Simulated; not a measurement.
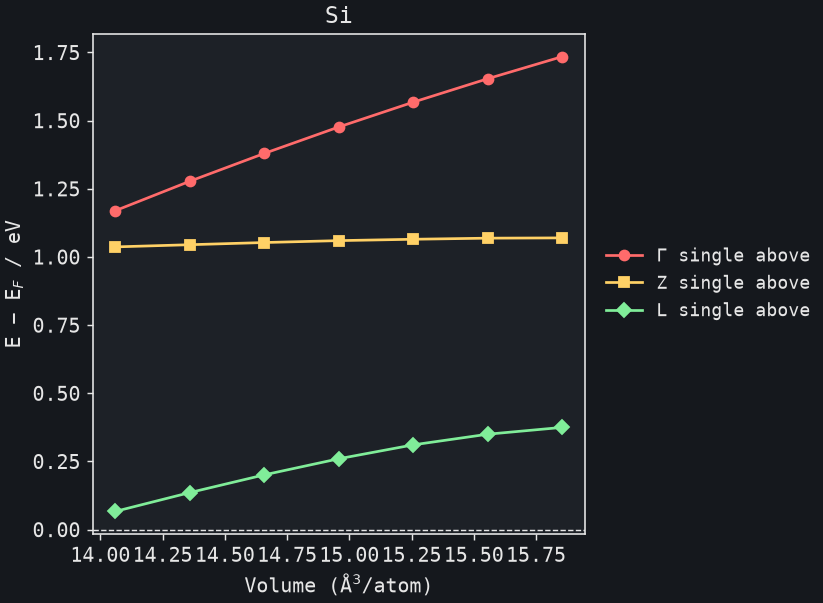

Levels at named k points against volume, from the Fermi level of each run. Each is named by its point, its degeneracy (spin aside) and its side of the Fermi level at the middle volume, where it is the nearest level on that side.

System: Si, space group Fmmm, 4 atoms in the primitive cell. The cell is scaled at fixed shape and fractional positions; at the middle volume, a = 5.35 Å, b = 5.24 Å, c = 3.60 Å, α = 71.86°, β = 68.44°, γ = 39.71°. Level of theory: r2SCAN, built-in PAW, no spin polarisation, no spin-orbit coupling, 8×8×8 k mesh, 500 eV cutoff, Fermi-Dirac smearing of 0.05 eV.

How does each level move against the Fermi level from 14.06 Å³/atom to 15.86 Å³/atom?

Γ single above goes from +1.17 to +1.74 eV, Z single above stays near +1.06 eV and L single above goes from +0.07 to +0.38 eV.

```
       volume  Γ single above (eV)  Z single above (eV)  L single above (eV)
14.06 Å³/atom                 1.17                 1.04                 0.07
14.36 Å³/atom                 1.28                 1.04                 0.14
14.66 Å³/atom                 1.38                 1.05                 0.20
14.96 Å³/atom                 1.48                 1.06                 0.26
15.26 Å³/atom                 1.57                 1.06                 0.31
15.56 Å³/atom                 1.65                 1.07                 0.35
15.86 Å³/atom                 1.74                 1.07                 0.38
```

The PAW data sets were made with another functional. This isn't the form of Si at room conditions, which is diamond. The Fermi level is that of this mesh and smearing. The pressure runs from 11 to −4 GPa along the series.

Time and hardware: 7 timed runs behind this (r2SCAN single point; inputs of 4 atoms) took 6.9 to 9.4 s of wall time each (median 7.7 s), on 2 threads of AMD EPYC 7R43 (Zen 3). Launch command: `dft run input.yaml --threads 2 --pin off --max-ram 5632MiB --backend cpu --events-out ev --progress --plain --runs-dir out`. The hosts were shared, and the program was a development build.
